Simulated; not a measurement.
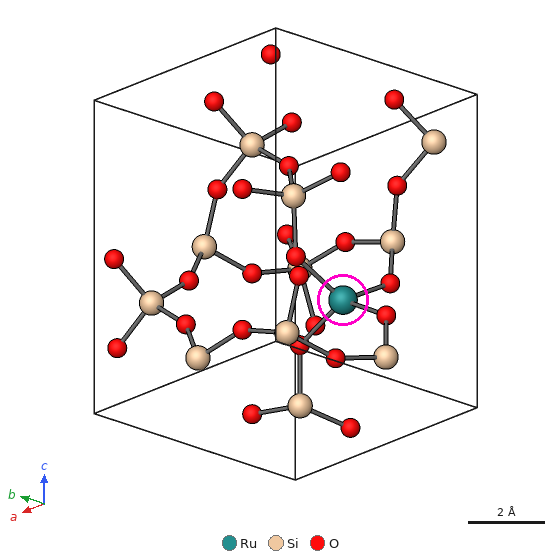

A ball-and-stick rendering, viewed from a general direction. The wireframe shows the supercell. The host is SiO2, in a cell of 36 sites, and the cell is neutral. A ring marks the defect's site.

Question: Where does the cell differ from the host, and how?

Answer: Ruthenium on a silicon site (a substitutional impurity). It is bonded to four O in a distorted tetrahedral arrangement at about 1.9 Å.

The calculation: DFT PBE, scalar-relativistic, plane waves, PAW, with an energy cutoff of 420 eV, a 2×2×2 mesh of k-points, Gaussian smearing of 0.01 eV, collinear spins.

Question: Is there a net moment in the defective cell?

Answer: No net moment.

The atoms were relaxed in the host's cell with DFT PBE, scalar-relativistic, plane waves, PAW.

Cost: the PBE relaxation behind this (36 atoms in its input) needed 85 s of wall time on 4 threads of Arm Neoverse V2, with a peak memory of 1.6 GiB. The machine was shared, and the program was a development build.
